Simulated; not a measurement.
# CdI₂: a changed input and its effect

System: CdI₂ (P-3m1, 3 atoms in the cell).
Method of run 1: DFT, r2SCAN, plane waves, PAW, no spin polarisation.

The structure derives from an entry of the Crystallography Open Database. Text and figures count atoms from 1; the logs count them from 0 in places.

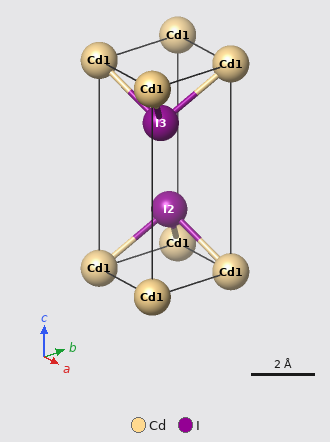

The structure (ball-and-stick view of the cell of the calculation, seen slightly off an axis; atoms are numbered from 1 in the order of the input). An atom can appear more than once, as a periodic image.

## Input, run 1
```yaml
crystal:
  lattice:
    - [4.243999037062, -2.886752481414e-11, 0.0]
    - [-2.121999518506, 3.675410979747, 0.0]
    - [0.0, 0.0, 6.858999713]
  atoms:
    - { symbol: Cd, position: [0.0, 0.0, 0.0] }
    - { symbol: I, position: [0.3333333333333, 0.6666666666667, 0.2492] }
    - { symbol: I, position: [0.6666666666667, 0.3333333333333, 0.7508] }
basis:
  ecutwfc: 500
  ecutrho_ratio: 6
kpoints:
  mp_grid: { grid: [10, 10, 6] }
hamiltonian:
  xc: r2scan
scf:
  occupations: { method: gaussian, width: 0.05 }
  initial_density: { chi_scale: 0.1 }
output:
  forces: true
  stress: true
```

Launched with:
```bash
dft run input.yaml --threads 4 --pin off --max-ram 9216MiB --backend cpu --events-out ev --progress --plain --runs-dir out
```

Hardware: 4 threads of Intel Xeon (Sapphire Rapids), 32 GiB of memory available, shared host.

## Output, shortened to warnings, some set-up lines, iterations and results (run 1)
```
Basis set: ecut = 500 eV, 2731 PW (Γ), exchange–correlation on 160×160×256 points (64 copies of the dense FFT grid, shifted against one another)
Symmetry: 12 space group operations
k-points: 72 of 600
Initial density: superposition of atomic densities (chi_scale 0.1, normalization cell, long waves kept (reshape's long-wave potential 0.20 eV rms))
[...]
SCF iter   1: F=—  HF=-23328.703184 eV  |F-HF|=—  |Δ(HF+E_count)|=         —  Δρ=6.36e-2  dr2=7.95e0  dr2_τ=2.53e-2  ethr=3.10e-3  ⟨swp⟩=7.5  Hψ=9763  notcnv=0
SCF iter   2: F=—  HF=-23326.403197 eV  |F-HF|=—  |Δ(HF+E_count)|=    2.30e0  Δρ=1.55e-2  dr2=3.39e-1  dr2_τ=3.65e-2  ethr=3.10e-3  ⟨swp⟩=4.0  Hψ=5496  notcnv=0
SCF iter   3: F=—  HF=-23326.372961 eV  |F-HF|=—  |Δ(HF+E_count)|=   3.02e-2  Δρ=6.66e-3  dr2=1.97e-2  dr2_τ=1.56e-3  ethr=6.27e-4  ⟨swp⟩=3.5  Hψ=3877  notcnv=0
SCF iter   4: F=—  HF=-23326.390525 eV  |F-HF|=—  |Δ(HF+E_count)|=   1.76e-2  Δρ=1.10e-3  dr2=9.64e-4  dr2_τ=6.28e-5  ethr=3.64e-5  ⟨swp⟩=2.3  Hψ=4632  notcnv=0
SCF iter   5: F=—  HF=-23326.391227 eV  |F-HF|=—  |Δ(HF+E_count)|=   7.02e-4  Δρ=2.60e-4  dr2=8.39e-5  dr2_τ=3.88e-6  ethr=1.79e-6  ⟨swp⟩=2.8  Hψ=4142  notcnv=0
SCF iter   6: F=—  HF=-23326.391303 eV  |F-HF|=—  |Δ(HF+E_count)|=   7.58e-5  Δρ=6.20e-5  dr2=4.30e-6  dr2_τ=1.30e-7  ethr=1.55e-7  ⟨swp⟩=2.0  Hψ=3888  notcnv=0
SCF iter   7: F=—  HF=-23326.391307 eV  |F-HF|=—  |Δ(HF+E_count)|=   3.92e-6  Δρ=2.12e-5  dr2=6.50e-7  dr2_τ=1.48e-8  ethr=7.97e-9  ⟨swp⟩=2.0  Hψ=4084  notcnv=0
SCF iter   8: F=-23326.391308 eV  HF=-23326.391308 eV  |F-HF|=5.00e-9  |Δ(HF+E_count)|=   5.60e-7  Δρ=7.15e-6  dr2=5.96e-8  dr2_τ=1.54e-9  ethr=1.85e-10  ⟨swp⟩=5.2  Hψ=8311  …
SCF 1 converged in 8 iterations: F = -23326.391308 eV  dr2 = 5.96e-8
SCF converged after 8 iterations
Free energy (F): -23326.391308 eV
Harris-Foulkes:  -23326.391308 eV  (|F-HF|=5.00e-9)
Internal energy: -23326.391308 eV  (E = F + TS)
E sigma→0 (E₀):  -23326.391308 eV
Fermi energy:    7.345930 eV
--- Per-component energies (eV) ---
  E_band       = -1312.183698
  E_kinetic    = 882.642226
  E_local      = -8377.060000  (includes V_loc(G=0)·N_el)
  E_nonlocal   = -145.608580
  E_hartree    = 4118.212697
  E_xc         = -409.631893
  E_vxc        = -523.953857  (∫ρ·V_xc dr)
  E_paw        = -13784.542694  (= ΣΔE_a)
  E_vpaw       = -1417.891178  (= ΣTr[D̂ρ^β])
  E_aug_tail   = -0.000008  (compensation charges beyond the density's cutoff)
  E_vtau       = 33.265655  (kinetic-family band-sum trace: ∫τ·v_τ [+ j·A + Jᵃ·Aᵃ] dr)
  E_ewald      = -5609.984390
  E_core_change = -0.418665  (= ΣΔE_core)
  E_smearing   = -0.000000  (= −TS)
  E_closure    = 0.000000  (closes the sum)
  Σ components = -23326.391308   (vs F -23326.391308, Δ=0.00e0)
--- Forces (eV/Å), atoms counted from 1 ---
  atom   1  Cd     0.00000000     0.00000000     0.00000000
  atom   2  I      0.00000000    -0.00000000     0.05152570
  atom   3  I      0.00000000     0.00000000    -0.05152570
  max |Σ_I F_I| component: 2.31e-18 eV/Å
--- Stress (GPa, compression-positive) ---
        1.076705       0.000000      -0.000000
        0.000000       1.076705      -0.000000
       -0.000000      -0.000000       1.185802
  P = ⅓ Tr σ = 1.1131 GPa (11.131 kbar)
```

The input of run 2 differs as follows (lines with − go, lines with + come):
```diff
-  ecutrho_ratio: 6
+  ecutrho_ratio: 4
+  xc_grid: 4
-  initial_density: { chi_scale: 0.1 }
```

Predict how the results change.

The energy doesn't change within 0.01 meV per atom. The SCF takes 6 iterations against 8. The two runs start from different initial densities, which also moves the count.

## Output, shortened to warnings, some set-up lines, iterations and results (run 2)
```
Basis set: ecut = 500 eV, 2731 PW (Γ), exchange–correlation on 128×128×216 points (64 copies of the dense FFT grid, shifted against one another)
Symmetry: 12 space group operations
k-points: 72 of 600
Initial density: superposition of atomic densities (neutral atoms: chi_scale 0, normalization atom), corrected by the library's trained network
[...]
SCF iter   1: F=—  HF=-23326.380792 eV  |F-HF|=—  |Δ(HF+E_count)|=         —  Δρ=4.32e-3  dr2=1.61e-2  dr2_τ=1.47e-2  ethr=1.77e-3  ⟨swp⟩=7.3  Hψ=9684  notcnv=0
SCF iter   2: F=—  HF=-23326.389870 eV  |F-HF|=—  |Δ(HF+E_count)|=   9.08e-3  Δρ=2.36e-3  dr2=4.07e-3  dr2_τ=5.48e-4  ethr=2.98e-5  ⟨swp⟩=2.2  Hψ=4218  notcnv=0
SCF iter   3: F=—  HF=-23326.391253 eV  |F-HF|=—  |Δ(HF+E_count)|=   1.38e-3  Δρ=4.54e-4  dr2=2.58e-4  dr2_τ=8.20e-6  ethr=7.54e-6  ⟨swp⟩=2.8  Hψ=3945  notcnv=0
SCF iter   4: F=—  HF=-23326.391318 eV  |F-HF|=—  |Δ(HF+E_count)|=   6.49e-5  Δρ=8.38e-5  dr2=5.85e-6  dr2_τ=4.71e-7  ethr=4.78e-7  ⟨swp⟩=2.7  Hψ=4057  notcnv=0
SCF iter   5: F=—  HF=-23326.391315 eV  |F-HF|=—  |Δ(HF+E_count)|=   3.00e-6  Δρ=2.81e-5  dr2=8.24e-7  dr2_τ=3.54e-8  ethr=1.08e-8  ⟨swp⟩=2.0  Hψ=3600  notcnv=0
SCF iter   6: F=-23326.391315 eV  HF=-23326.391315 eV  |F-HF|=6.58e-9  |Δ(HF+E_count)|=   4.06e-7  Δρ=6.47e-6  dr2=4.66e-8  dr2_τ=1.03e-9  ethr=1.85e-10  ⟨swp⟩=4.0  Hψ=9526  …
SCF 1 converged in 6 iterations: F = -23326.391315 eV  dr2 = 4.66e-8
SCF converged after 6 iterations
Free energy (F): -23326.391315 eV
Harris-Foulkes:  -23326.391315 eV  (|F-HF|=6.58e-9)
Internal energy: -23326.391315 eV  (E = F + TS)
E sigma→0 (E₀):  -23326.391315 eV
Fermi energy:    7.345993 eV
--- Per-component energies (eV) ---
  E_band       = -1312.181465
  E_kinetic    = 882.641615
  E_local      = -8377.061580  (includes V_loc(G=0)·N_el)
  E_nonlocal   = -145.606914
  E_hartree    = 4118.214091
  E_xc         = -409.631329
  E_vxc        = -523.953028  (∫ρ·V_xc dr)
  E_paw        = -13784.544094  (= ΣΔE_a)
  E_vpaw       = -1417.892404  (= ΣTr[D̂ρ^β])
  E_aug_tail   = -0.000050  (compensation charges beyond the density's cutoff)
  E_vtau       = 33.265590  (kinetic-family band-sum trace: ∫τ·v_τ [+ j·A + Jᵃ·Aᵃ] dr)
  E_ewald      = -5609.984390
  E_core_change = -0.418665  (= ΣΔE_core)
  E_smearing   = -0.000000  (= −TS)
  E_closure    = 0.000000  (closes the sum)
  Σ components = -23326.391315   (vs F -23326.391315, Δ=0.00e0)
--- Forces (eV/Å), atoms counted from 1 ---
  atom   1  Cd     0.00000000    -0.00000000     0.00000000
  atom   2  I     -0.00000000     0.00000000     0.05146246
  atom   3  I      0.00000000    -0.00000000    -0.05146246
  max |Σ_I F_I| component: 2.31e-18 eV/Å
--- Stress (GPa, compression-positive) ---
        1.076863      -0.000000      -0.000000
        0.000000       1.076863      -0.000000
       -0.000000      -0.000000       1.185994
  P = ⅓ Tr σ = 1.1132 GPa (11.132 kbar)
```

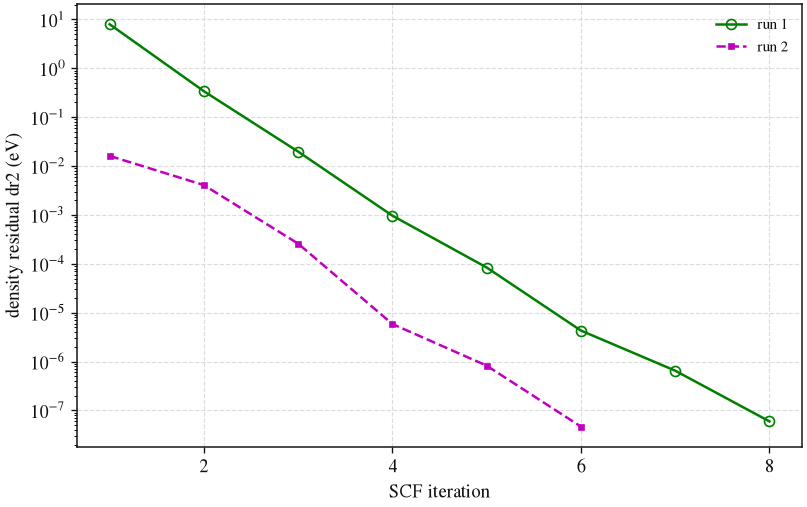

Convergence of the two runs: density residual dr2 against the SCF iteration. Run 1 takes 8 iterations in all, and run 2 takes 6.

## The two runs side by side

```csv
quantity,run 1,run 2
outcome,converged,converged
free energy per atom (eV),−7775.4638,−7775.4638
pressure (GPa),1.11,1.11
largest force (eV/Å),0.052,0.051
SCF iterations,8,6
irreducible k-points,72,72
plane waves at Γ,2731,2731
wall time (shared host),4.7 s,4.2 s
```
